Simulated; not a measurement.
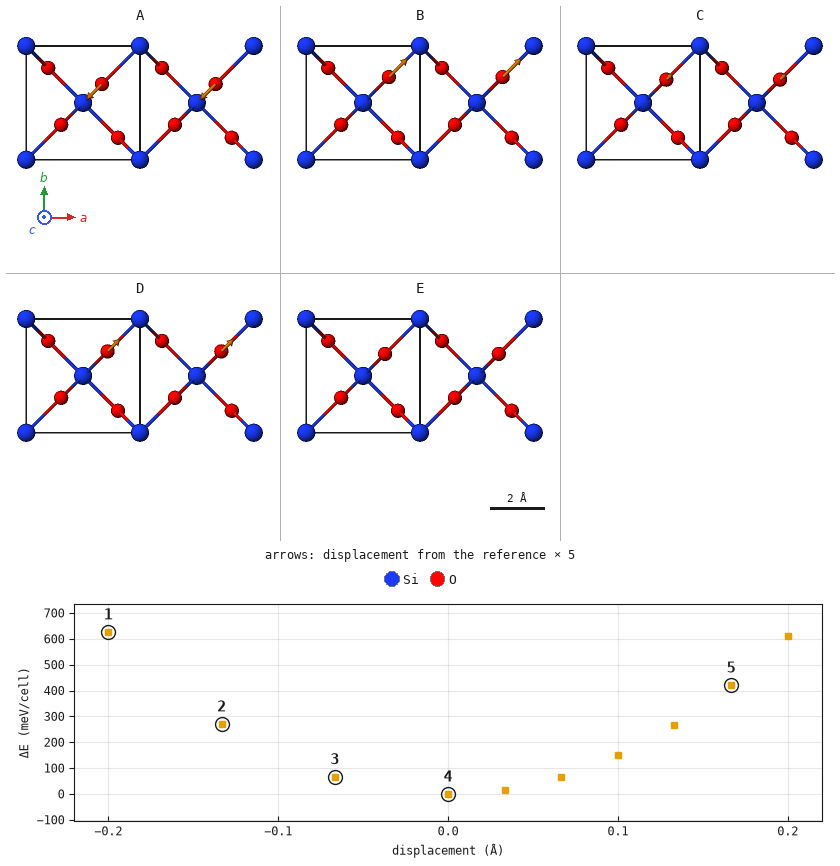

Energy scan for crystalline SiO$_{2}$ (P4_2/mnm), in which an O atom (one in each cell of 6 atoms) is moved towards the nearest copy of atom 5 (O) at 2.313 Å, all else fixed. The frames are shuffled; the numbered points of the plot belong to them. A ball-and-stick model of the cell of the calculation, repeated 2 × 1 × 3 with one cell outlined, seen along the c axis. Orange arrows: displacements from the reference.

These are results of DFT PBE, scalar-relativistic, plane waves, PAW, not measurements. Set-up: plane-wave cutoff 420 eV; k-point mesh 6 × 6 × 8; occupations gaussian; smearing width 0.05 eV; no spin polarisation. Energies (free energies at the smearing named) are counted from the relaxed crystal.

Q: Match the frames to the points.

A: Point 1 is frame B (the displacement −0.20 Å, 627 meV/cell); 2 is frame D (the displacement −0.1333 Å, 271 meV/cell); 3 is frame C (the displacement −0.0667 Å, 67 meV/cell); 4 is frame E (the displacement 0.00 Å, 0 meV/cell); 5 is frame A (the displacement 0.1667 Å, 421 meV/cell). The lowest computed point lies at the displacement 0.00 Å (0 meV/cell). At the ends of the scan the energy is 627 meV/cell (−0.20 Å) and 611 meV/cell (0.20 Å). The curvature at zero is about 30 eV/Å². The well is nearly symmetric. At the highest point the shortest interatomic distance is 1.64 Å, against 1.77 Å in the reference. The distortion takes the space group from P4_2/mnm to Amm2.

Cost: 10 of the runs behind this (PBE single point; inputs of 6 atoms) took 10 to 25 s of wall time each (median 19 s), on one thread of AMD EPYC 7571. Launch command: `dft run input.yaml --threads 1 --pin off --max-ram 2560MiB --backend cpu --events-out ev --progress --plain --runs-dir out`. The hosts were shared, and the program was a development build.
